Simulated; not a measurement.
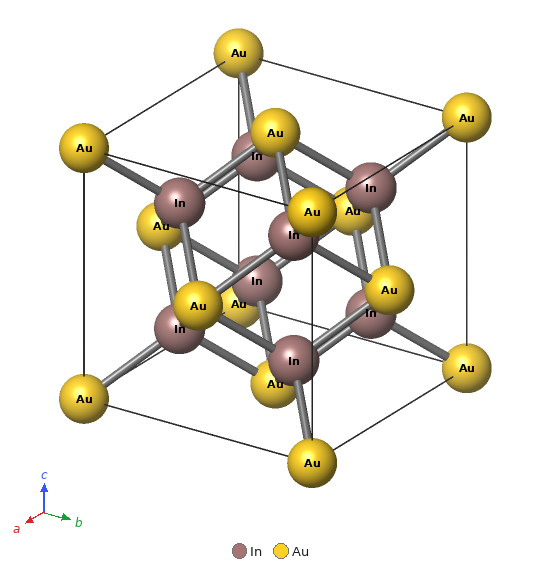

Structure drawing (ball-and-stick), viewed from a general direction. One conventional unit cell is outlined, and atoms on its boundary appear in each equivalent place.

In2Au, space group Fm-3m (No. 225), a = 6.34 Å, b = 6.34 Å, c = 6.34 Å, α = 90.00°, β = 90.00°, γ = 90.00°.

The calculation used DFT PBEsol, scalar-relativistic, plane waves, PAW, with plane waves up to 420 eV, k-points about 0.14 Å⁻¹ apart, Gaussian smearing of 0.1 eV, no spin polarisation.

Does it come out as a metal, or with a gap?

No gap: in this calculation bands cross the Fermi level.

Would the cell expand or shrink if it could?

The computed pressure is 8.5 GPa (compressed: it would expand).

The structure comes from a structure based on an entry of the Crystallography Open Database. The cell was then strained or its atoms displaced on purpose. An electronic-structure calculation with the program was run on it.

At this level of theory the run's own cell isn't at rest (compressed, at 9 GPa), so its distances can differ from those at equilibrium, the more so the softer the solid.

A run of the PBEsol single point behind this (3 atoms in its input) took 7 s (wall time) on one thread of Arm Neoverse V2, with a peak memory of 0.38 GiB. The command was `dft run input.yaml --threads 1 --pin off --max-ram 2560MiB --backend cpu --events-out ev --progress --plain --runs-dir out`. The host was shared, so the time is rough. The program was a development build.
